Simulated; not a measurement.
LiAl8As8 (cell with a defect)

Input file:

```
crystal:
  lattice:
    - [0.0, 5.675801601, -5.675801601]
    - [5.675801601, 5.675801601, 0.0]
    - [5.675801601, 0.0, -5.675801601]
  atoms:
    - { symbol: Al, position: [0.5, 0.0, 0.5] }
    - { symbol: Al, position: [0.5, 0.5, 0.5] }
    - { symbol: Al, position: [0.0, 0.0, 0.5] }
    - { symbol: Al, position: [0.0, 0.5, 0.5] }
    - { symbol: Al, position: [0.5, 0.0, 0.0] }
    - { symbol: Al, position: [0.5, 0.5, 0.0] }
    - { symbol: Al, position: [0.0, 0.0, 0.0] }
    - { symbol: Al, position: [0.0, 0.5, 0.0] }
    - { symbol: As, position: [0.125, 0.125, 0.125] }
    - { symbol: As, position: [0.125, 0.625, 0.125] }
    - { symbol: As, position: [0.625, 0.125, 0.125] }
    - { symbol: As, position: [0.625, 0.625, 0.125] }
    - { symbol: As, position: [0.125, 0.125, 0.625] }
    - { symbol: As, position: [0.125, 0.625, 0.625] }
    - { symbol: As, position: [0.625, 0.125, 0.625] }
    - { symbol: As, position: [0.625, 0.625, 0.625] }
    - { symbol: Li, position: [0.7474794399, 0.7604669751, 0.7555132745], spin: 1.0 }
basis:
  ecutwfc: 420
  xc_grid: 2
kpoints:
  mp_grid: { grid: [2, 2, 2], shift: [0.0, 0.0, 0.0] }
hamiltonian:
  xc: pbesol
scf:
  occupations: { method: gaussian, width: 0.02 }
output:
  forces: true
  stress: false
  eigenvalues: true
  populations: true
  write_density: true
  write_potential: true
  elf: true
  volumetric_format: npy
magnetization:
  spin_polarized: true
relax:
  adjacent_minimum: "off"
  f_tol: 0.02
  max_steps: 60
```

Command:

```sh
dft run input.yaml --threads 4 --pin off --max-ram 8192MiB --backend cpu --events-out ev --progress --plain --runs-dir out
```

The fields are those of the relaxed geometry.

The program warned that a starting moment wasn't kept; spin-polarised, but the moments vanished.

These are results of DFT PBEsol, scalar-relativistic, plane waves, PAW, not measurements.

**Predict the valence pseudo-density and electron localisation function between the atoms.**

Al–As (2.44 Å): the density is about 0.47 e/Å³ at the midpoint; the ELF peaks at about 0.90 between the atoms.
Li–As (2.47 Å): ρ is about 0.27 e/Å³ halfway; the ELF is about 0.60 at the midpoint.
Al–As (2.49 Å): the density is about 0.45 e/Å³ at the midpoint; the ELF peaks at about 0.90 between the atoms.

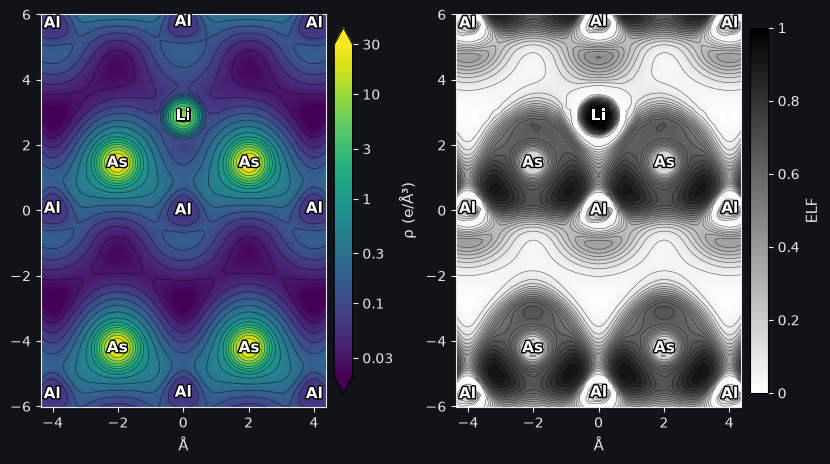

Computed valence pseudo-density and electron localisation function on the (101̄) plane of the calculation cell, in this order. 

The density is the valence pseudo-density of a PAW calculation; it isn't the true density close to the nuclei.

Time and hardware: a run of the PBEsol relaxation behind this (17 atoms in its input) took 13 s of wall time on 4 threads of AMD EPYC 9R45 (Zen 5), with a peak memory of 1.3 GiB. The host was shared, and the program was a development build.
